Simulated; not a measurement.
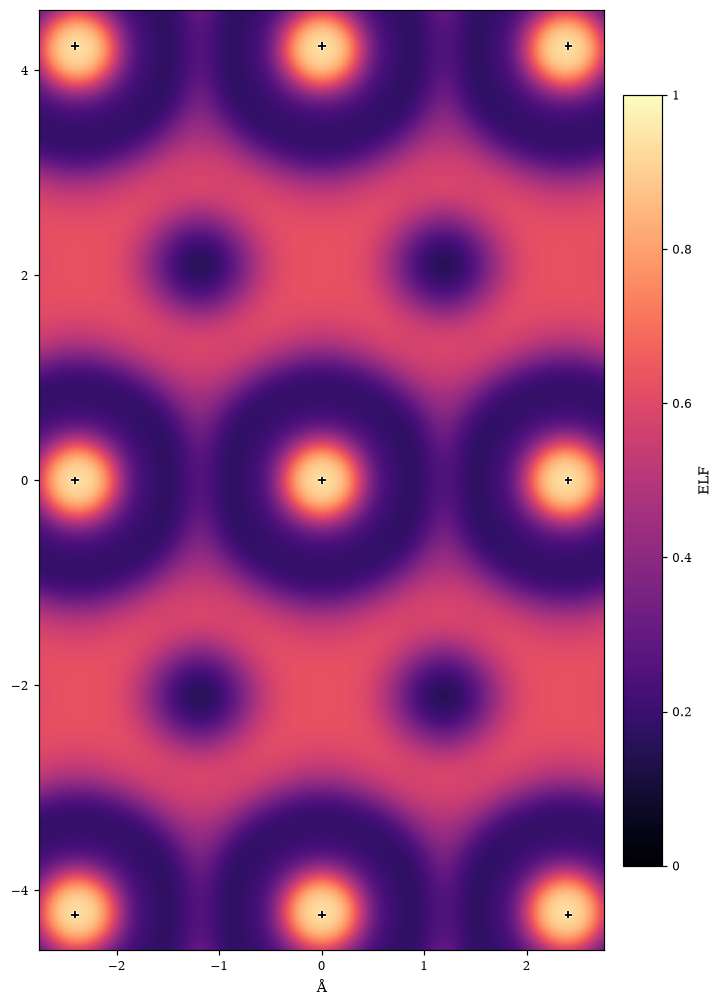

The electron localisation function on a plane through atoms (crosses mark nuclei in the plane).

Method: DFT r2SCAN, scalar-relativistic, plane waves, PAW.

Candidates:
A. TaO2, a = 5.01 Å, b = 5.01 Å, c = 2.88 Å, α = 90.00°, β = 90.00°, γ = 90.00°. Space group P4₂/mnm; a cell that goes back to a database of computed crystals (as listed there, or changed since), not necessarily the ambient phase; computed pressure about −7 GPa in this cell.
B. FeCo3, a = 2.47 Å, b = 2.47 Å, c = 7.06 Å, α = 90.00°, β = 90.00°, γ = 90.00°. Space group P4/mmm; a cell that goes back to a database of computed crystals (as listed there, or changed since), not necessarily the ambient phase; not relaxed (largest force 0.4 eV/Å); computed pressure about 7 GPa in this cell; spin-polarised.
C. Al2Cu, a = 5.99 Å, b = 5.99 Å, c = 4.81 Å, α = 90.00°, β = 90.00°, γ = 90.00°. Space group I4/mcm; a cell that goes back to a database of computed crystals (as listed there, or changed since), not necessarily the ambient phase; computed without spin polarisation.

Q: Which system is this?

A: Candidate C: Al2Cu on the (11̄0) plane of the conventional cell, which holds Cu. Cu–Cu (2.41 Å): the ELF is about 0.25 at the midpoint; no localised pair shows between them.

Cost: 3 timed runs behind this (r2SCAN single point; inputs of 4 to 12 atoms) took 69 s to 7.9 min of wall time each, on one thread of Intel Xeon at 2.5 GHz (Skylake/Cascade Lake). Launch command: `dft run input.yaml --threads 1 --pin off --max-ram 2560MiB --backend cpu --events-out ev --progress --plain --runs-dir out`. The hosts were shared, so the times are rough. The program was a development build.
